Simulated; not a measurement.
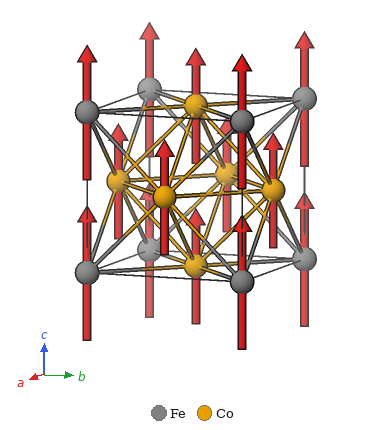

Ball-and-stick representation of a periodic structure, projected slightly off an axis. Atoms at the boundary of the simulation cell (the box) are drawn once for each face, edge or corner they touch. Arrows are the site magnetic moments above 0.25 μB; longer means larger, and red and blue are up and down (without spin-orbit coupling the axis itself is arbitrary).

This is the state reached for FeCo3. Method used: DFT PBEsol, scalar-relativistic, plane waves, PAW. It ran with wavefunction cutoff 420 eV, k-point mesh 14×14×14, Gaussian smearing of 0.15 eV, collinear spins.

What is the magnetic arrangement?

Answer. Ferromagnetic (within this cell). Site moments: 1 Fe +2.6 μB and 3 Co +1.7 μB. The net spin moment of the whole cell is 7.4 μB.

It derives from a structure listed in the Materials Project. The cell was then strained or its atoms displaced on purpose. It was run through an electronic-structure code as a DFT input.

At this level of theory the cell isn't at rest (stretched, at -12 GPa), so its distances can differ from those at equilibrium, the more so the softer the solid, and its magnetic state may change on relaxation.

The PBEsol single point behind this (4 atoms in its input) needed 2.5 min of wall time on one thread of Arm Neoverse V1, with a peak memory of 1 GiB. Command: `dft run input.yaml --threads 1 --pin off --max-ram 2560MiB --backend cpu --events-out ev --progress --plain --runs-dir out`. The host was shared, so the time is rough. The program was a development build.
